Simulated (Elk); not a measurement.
## LuAu2: single-point calculation (part 2 of 2)

LuAu2 (3 atoms in the cell); DFT, LDA (Perdew-Wang), all-electron APW+lo, speed of light scaled, Dirac cores, scalar-relativistic bands, no spin polarisation (Elk 11.2.3 (patched build)); R·Gmax 7.5, 12×12×12 k-mesh. The structure derives from a Materials Project entry. It belongs to a series of runs on one base structure; here: speed of light scaled by 0.75.

Geometry of the input (Å; fractional positions):
```
-1.8225  1.8225  4.4487
1.8225  -1.8225  4.4487
1.8225  1.8225  -4.4487
Lu 0.0000  0.0000  0.0000
Au 0.6639  0.6639  0.0000
Au 0.3361  0.3361  0.0000
```

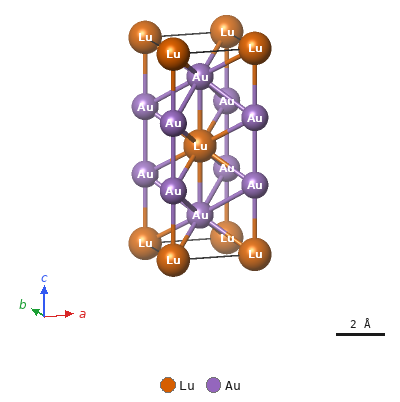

*The structure (ball-and-stick view of the cell 2 times as large as that of the calculation, set on its symmetry axes, seen slightly off an axis).*

INFO.OUT, continued:
```
Charges :
 core                        :    142.0000000
 valence                     :    87.00000000
 interstitial                :    4.919384806
 muffin-tins (core leakage)
  species : 1 (Lu)
   atom 1                    :    68.79965189     (  0.1963952279E-05)
  species : 2 (Au)
   atom 1                    :    77.64048165     (  0.5282182015E-04)
   atom 2                    :    77.64048165     (  0.5282182015E-04)
 total in muffin-tins        :    224.0806152
 total calculated charge     :    228.9994721
 total charge                :    229.0000000
 error                       :   0.5278792100E-03

RMS change in Kohn-Sham potential (target) :   0.3549539449     (  0.1000000000E-05)
Absolute change in total energy (target)   :   0.5414088114     (  0.1000000000E-04)

[... loops left out ...]

┌──────────────────┐
│ Loop number : 20 │
└──────────────────┘

Energies :
 Fermi                       :     0.29315607133417
 sum of occupied eigenvalues :     -35164.406608453
 electron kinetic            :      75555.597656269
 core electron kinetic       :      73341.280860586
 Coulomb                     :     -130595.92174636
 Coulomb potential           :     -109295.54762567
 nuclear-nuclear             :     -4943.8482622534
 electron-nuclear            :     -142118.10633637
 Hartree                     :      16466.032852261
 Madelung                    :     -75948.147933530
 xc potential                :     -1424.4566390546
 exchange                    :     -1048.7762188817
 correlation                 :     -23.994223808843
 electron entropic           :    -0.45428924011948E-03
 total energy                :     -56113.094987075

Charges :
 core                        :    142.0000000
 valence                     :    87.00000000
 interstitial                :    4.314797573
 muffin-tins (core leakage)
  species : 1 (Lu)
   atom 1                    :    68.87383352     (  0.1781347294E-05)
  species : 2 (Au)
   atom 1                    :    77.90568445     (  0.4647391598E-04)
   atom 2                    :    77.90568445     (  0.4647391598E-04)
 total in muffin-tins        :    224.6852024
 total calculated charge     :    228.9994912
 total charge                :    229.0000000
 error                       :   0.5088293766E-03

RMS change in Kohn-Sham potential (target) :   0.4292247611E-07 (  0.1000000000E-05)
Absolute change in total energy (target)   :   0.7992079190E-05 (  0.1000000000E-04)

Convergence targets achieved

┌──────────────────┐
│ Loop number : 21 │
└──────────────────┘

Energies :
 Fermi                       :     0.29315608690536
 sum of occupied eigenvalues :     -35164.406605728
 electron kinetic            :      75555.597659474
 core electron kinetic       :      73341.280862515
 Coulomb                     :     -130595.92174782
 Coulomb potential           :     -109295.54762636
 nuclear-nuclear             :     -4943.8482622534
 electron-nuclear            :     -142118.10633875
 Hartree                     :      16466.032853174
 Madelung                    :     -75948.147934643
 xc potential                :     -1424.4566388398
 exchange                    :     -1048.7762189138
 correlation                 :     -23.994223809755
 electron entropic           :    -0.45428923682365E-03
 total energy                :     -56113.094985363

Charges :
 core                        :    142.0000000
 valence                     :    87.00000000
 interstitial                :    4.314797571
 muffin-tins (core leakage)
  species : 1 (Lu)
   atom 1                    :    68.87383353     (  0.1781347002E-05)
  species : 2 (Au)
   atom 1                    :    77.90568445     (  0.4647391719E-04)
   atom 2                    :    77.90568445     (  0.4647391719E-04)
 total in muffin-tins        :    224.6852024
 total calculated charge     :    228.9994912
 total charge                :    229.0000000
 error                       :   0.5088293756E-03

┌──────────────────────────────┐
│ Self-consistent loop stopped │
└──────────────────────────────┘

Wrote STATE.OUT
```

File EVALCORE.OUT:
```
Species :    1 (Lu), atom :    1
 n =  1, l =  0, k =  1 :   -2501.143574
 n =  2, l =  0, k =  1 :   -443.4757271
 n =  2, l =  1, k =  1 :   -422.2150395
 n =  2, l =  1, k =  2 :   -335.6385599
 n =  3, l =  0, k =  1 :   -100.7826407
 n =  3, l =  1, k =  1 :   -91.75128335
 n =  3, l =  1, k =  2 :   -73.10070744
 n =  3, l =  2, k =  2 :   -59.21258006
 n =  3, l =  2, k =  3 :   -55.79750435
 n =  4, l =  0, k =  1 :   -20.32593668
 n =  4, l =  1, k =  1 :   -16.68196096
 n =  4, l =  1, k =  2 :   -12.34721591
 n =  4, l =  2, k =  2 :   -6.917471085
 n =  4, l =  2, k =  3 :   -6.259865160

Species :    2 (Au), atom :    1
 n =  1, l =  0, k =  1 :   -3289.124151
 n =  2, l =  0, k =  1 :   -612.9290673
 n =  2, l =  1, k =  1 :   -585.6286044
 n =  2, l =  1, k =  2 :   -433.7891993
 n =  3, l =  0, k =  1 :   -145.1156384
 n =  3, l =  1, k =  1 :   -133.5910174
 n =  3, l =  1, k =  2 :   -99.68398358
 n =  3, l =  2, k =  2 :   -83.07695233
 n =  3, l =  2, k =  3 :   -77.34451489
 n =  4, l =  0, k =  1 :   -32.12812744
 n =  4, l =  1, k =  1 :   -27.30293501
 n =  4, l =  1, k =  2 :   -19.01218340
 n =  4, l =  2, k =  2 :   -12.10928080
 n =  4, l =  2, k =  3 :   -10.90778949
 n =  5, l =  0, k =  1 :   -4.745671842

Species :    2 (Au), atom :    2
 n =  1, l =  0, k =  1 :   -3289.124151
 n =  2, l =  0, k =  1 :   -612.9290673
 n =  2, l =  1, k =  1 :   -585.6286044
 n =  2, l =  1, k =  2 :   -433.7891993
 n =  3, l =  0, k =  1 :   -145.1156384
 n =  3, l =  1, k =  1 :   -133.5910174
 n =  3, l =  1, k =  2 :   -99.68398358
 n =  3, l =  2, k =  2 :   -83.07695233
 n =  3, l =  2, k =  3 :   -77.34451489
 n =  4, l =  0, k =  1 :   -32.12812744
 n =  4, l =  1, k =  1 :   -27.30293501
 n =  4, l =  1, k =  2 :   -19.01218340
 n =  4, l =  2, k =  2 :   -12.10928080
 n =  4, l =  2, k =  3 :   -10.90778949
 n =  5, l =  0, k =  1 :   -4.745671842
```

File EFG.OUT:
```
(electric field gradient tensor is in Cartesian coordinates)


Species :    1 (Lu), atom :    1

 EFG tensor :
 -0.3984844777E-01  0.7882196201E-16 -0.2196895126E-16
  0.7882196201E-16 -0.3984844777E-01  0.2498531616E-16
 -0.2196895126E-16  0.2498531616E-16  0.7969689554E-01
 trace :  -0.9159339953E-15
 eigenvalues :
 -0.3984844777E-01 -0.3984844777E-01  0.7969689554E-01


Species :    2 (Au), atom :    1

 EFG tensor :
 -0.3732784888      0.1392442746E-15 -0.1080697421E-15
  0.1392442746E-15 -0.3732784888     -0.1370810255E-17
 -0.1080697421E-15 -0.1370810255E-17  0.7465569775
 trace :  -0.2775557562E-14
 eigenvalues :
 -0.3732784888     -0.3732784888      0.7465569775


Species :    2 (Au), atom :    2

 EFG tensor :
 -0.3732784888      0.1344244946E-15 -0.9556708094E-16
  0.1344244946E-15 -0.3732784888      0.1553944889E-16
 -0.9556708094E-16  0.1553944889E-16  0.7465569775
 trace :  -0.7549516567E-14
 eigenvalues :
 -0.3732784888     -0.3732784888      0.7465569775
```

File LINENGY.OUT:
```
Species : 1 (Lu), atom : 1
 APW functions :
  l = 0, energy derivative = 0 :   0.1500000000
  l = 1, energy derivative = 0 :   0.1500000000
  l = 2, energy derivative = 0 :   0.1500000000
  l = 3, energy derivative = 0 :   0.1500000000
  l = 4, energy derivative = 0 :   0.1500000000
  l = 5, energy derivative = 0 :   0.1500000000
  l = 6, energy derivative = 0 :   0.1500000000
  l = 7, energy derivative = 0 :   0.1500000000
  l = 8, energy derivative = 0 :   0.1500000000
 local-orbital functions :
  l.o. = 1, l = 0, energy derivative = 0 :   0.1500000000
  l.o. = 1, l = 0, energy derivative = 1 :   0.1500000000
  l.o. = 2, l = 1, energy derivative = 0 :   0.1500000000
  l.o. = 2, l = 1, energy derivative = 1 :   0.1500000000
  l.o. = 3, l = 2, energy derivative = 0 :   0.1500000000
  l.o. = 3, l = 2, energy derivative = 1 :   0.1500000000
  l.o. = 4, l = 3, energy derivative = 0 :   0.1500000000
  l.o. = 4, l = 3, energy derivative = 1 :   0.1500000000
  l.o. = 5, l = 3, energy derivative = 0 :   0.1500000000
  l.o. = 5, l = 3, energy derivative = 0 :   0.2330724216
  l.o. = 6, l = 0, energy derivative = 0 :   0.1500000000
  l.o. = 6, l = 0, energy derivative = 0 :   -2.256376758
  l.o. = 7, l = 1, energy derivative = 0 :   0.1500000000
  l.o. = 7, l = 1, energy derivative = 0 :  -0.7559469560
  l.o. = 8, l = 3, energy derivative = 0 :   0.1500000000
  l.o. = 8, l = 3, energy derivative = 1 :   0.1500000000
  l.o. = 8, l = 3, energy derivative = 2 :   0.1500000000

Species : 2 (Au), atom : 1
 APW functions :
  l = 0, energy derivative = 0 :   0.1500000000
  l = 1, energy derivative = 0 :   0.1500000000
  l = 2, energy derivative = 0 :   0.1500000000
  l = 3, energy derivative = 0 :   0.1500000000
  l = 4, energy derivative = 0 :   0.1500000000
  l = 5, energy derivative = 0 :   0.1500000000
  l = 6, energy derivative = 0 :   0.1500000000
  l = 7, energy derivative = 0 :   0.1500000000
  l = 8, energy derivative = 0 :   0.1500000000
 local-orbital functions :
  l.o. = 1, l = 0, energy derivative = 0 :   0.1500000000
  l.o. = 1, l = 0, energy derivative = 1 :   0.1500000000
  l.o. = 2, l = 1, energy derivative = 0 :   0.1500000000
  l.o. = 2, l = 1, energy derivative = 1 :   0.1500000000
  l.o. = 3, l = 2, energy derivative = 0 :   0.1500000000
  l.o. = 3, l = 2, energy derivative = 1 :   0.1500000000
  l.o. = 4, l = 3, energy derivative = 0 :   0.1500000000
  l.o. = 4, l = 3, energy derivative = 1 :   0.1500000000
  l.o. = 5, l = 3, energy derivative = 0 :   0.1500000000
  l.o. = 5, l = 3, energy derivative = 0 :   -2.225256422
  l.o. = 6, l = 1, energy derivative = 0 :   0.1500000000
  l.o. = 6, l = 1, energy derivative = 0 :   -1.965737186
  l.o. = 7, l = 2, energy derivative = 0 :   0.1500000000
  l.o. = 7, l = 2, energy derivative = 0 :   0.2272256785
  l.o. = 8, l = 3, energy derivative = 0 :   0.1500000000
  l.o. = 8, l = 3, energy derivative = 1 :   0.1500000000
  l.o. = 8, l = 3, energy derivative = 2 :   0.1500000000

Species : 2 (Au), atom : 2
 APW functions :
  l = 0, energy derivative = 0 :   0.1500000000
  l = 1, energy derivative = 0 :   0.1500000000
  l = 2, energy derivative = 0 :   0.1500000000
  l = 3, energy derivative = 0 :   0.1500000000
  l = 4, energy derivative = 0 :   0.1500000000
  l = 5, energy derivative = 0 :   0.1500000000
  l = 6, energy derivative = 0 :   0.1500000000
  l = 7, energy derivative = 0 :   0.1500000000
  l = 8, energy derivative = 0 :   0.1500000000
 local-orbital functions :
  l.o. = 1, l = 0, energy derivative = 0 :   0.1500000000
  l.o. = 1, l = 0, energy derivative = 1 :   0.1500000000
  l.o. = 2, l = 1, energy derivative = 0 :   0.1500000000
  l.o. = 2, l = 1, energy derivative = 1 :   0.1500000000
  l.o. = 3, l = 2, energy derivative = 0 :   0.1500000000
  l.o. = 3, l = 2, energy derivative = 1 :   0.1500000000
  l.o. = 4, l = 3, energy derivative = 0 :   0.1500000000
  l.o. = 4, l = 3, energy derivative = 1 :   0.1500000000
  l.o. = 5, l = 3, energy derivative = 0 :   0.1500000000
  l.o. = 5, l = 3, energy derivative = 0 :   -2.225256422
  l.o. = 6, l = 1, energy derivative = 0 :   0.1500000000
  l.o. = 6, l = 1, energy derivative = 0 :   -1.965737186
  l.o. = 7, l = 2, energy derivative = 0 :   0.1500000000
  l.o. = 7, l = 2, energy derivative = 0 :   0.2272256785
  l.o. = 8, l = 3, energy derivative = 0 :   0.1500000000
  l.o. = 8, l = 3, energy derivative = 1 :   0.1500000000
  l.o. = 8, l = 3, energy derivative = 2 :   0.1500000000
```

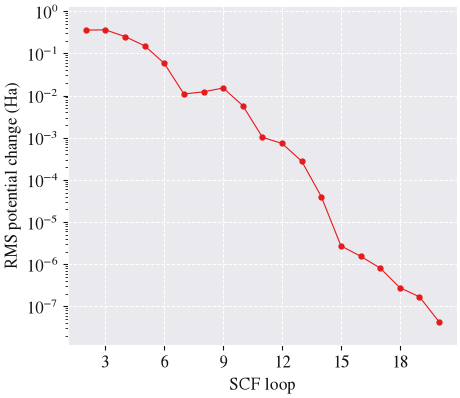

*Convergence of the self-consistent field: RMS potential change against the SCF loop.*

The residual falls almost steadily, with no more than small rises.

Results in brief:

- outcome: converged
- space group (tolerance 0.01 Å): I4/mmm (139)
- total energy: −56113.094985 hartree
- Fermi energy: 0.293156 hartree
- wall time: 5.6 min
- peak memory: 0.17 GiB

Remarks:

Spin–orbit coupling is left out, which matters for Au.

Hardware: one thread of Arm Neoverse N1. The host was shared with other jobs.
